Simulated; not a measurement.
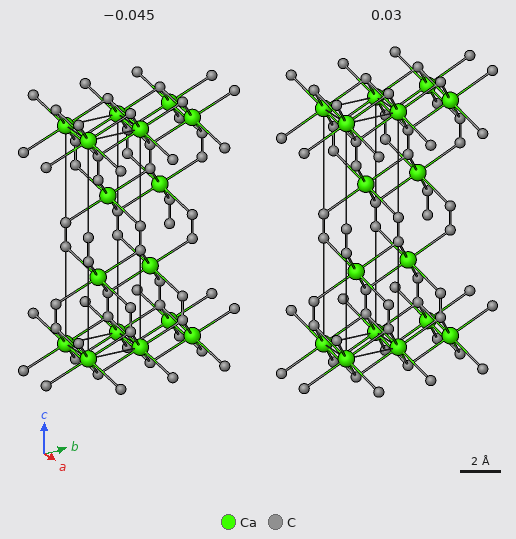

Solid CaC$_{2}$ (set up in R-3m), under strain along c alone (the other axes held, atoms relaxed), with energies (extrapolated to zero smearing) counted from the relaxed crystal, which is the row at zero. The picture shows the first and the last member. A ball-and-stick model of the cell of the calculation, repeated 1 × 2 × 1 with one cell outlined, seen slightly off an axis.

Computed with an electronic-structure code: DFT r2SCAN, scalar-relativistic, plane waves, PAW. Set-up: plane-wave cutoff 500 eV; k-point mesh 9 × 9 × 2; occupations gaussian; smearing width 0.02 eV; no spin polarisation; atoms relaxed in a fixed cell; force threshold 0.008 eV/Å.

| strain | energy (meV/atom) | a (Å) | c (Å) | band gap (eV) |
| --- | --- | --- | --- | --- |
| −0.045 | 12.34 | 3.861 | 11.252 | 2.98 |
| −0.03 | 5.49 | 3.861 | 11.428 | 3.02 |
| −0.015 | 1.39 | 3.861 | 11.605 | 3.06 |
| 0.0 | 0.00 | 3.861 | 11.782 | 3.10 |
| 0.015 | ? | ? | ? | ? |
| 0.03 | 5.19 | 3.861 | 12.135 | 3.16 |

### Estimate the missing row from the others, and compare with the calculation.

A parabola through three neighbouring rows (−0.015, 0.0, 0.03) gives, with Lagrange weights, (−0.3333)(1.39) + (1.0000)(0.00) + (0.3333)(5.19) = 1.27 meV/atom. The calculation gives 1.28 meV/atom (a = 3.861 Å, c = 11.959 Å). The estimate is 0.01 meV/atom too low. For the gap a parabola through the rows −0.015, 0.0, 0.03 gives 3.13 eV, and the calculation 3.13 eV (semilocal gaps, lower than measured ones as a rule). From the first member to the last: C–Ca 2.558 → 2.632 Å, C–C 1.243 → 1.247 Å.

The whole series:

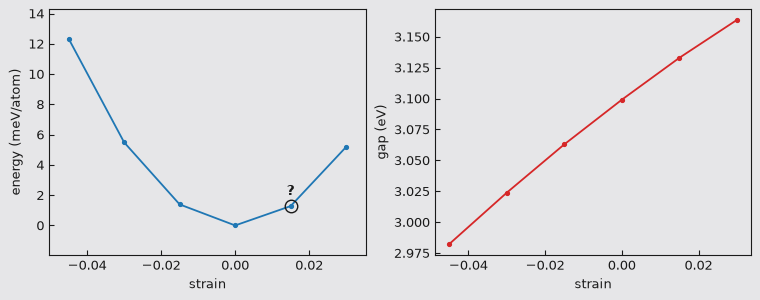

Wall-clock times with 9 atoms in the input, where recorded: r2SCAN single point, 13 s; r2SCAN relaxation (5 runs), 1.8 to 2 min each. They ran on one thread (processor not recorded). This isn't a like-for-like benchmark. The program was a development build.
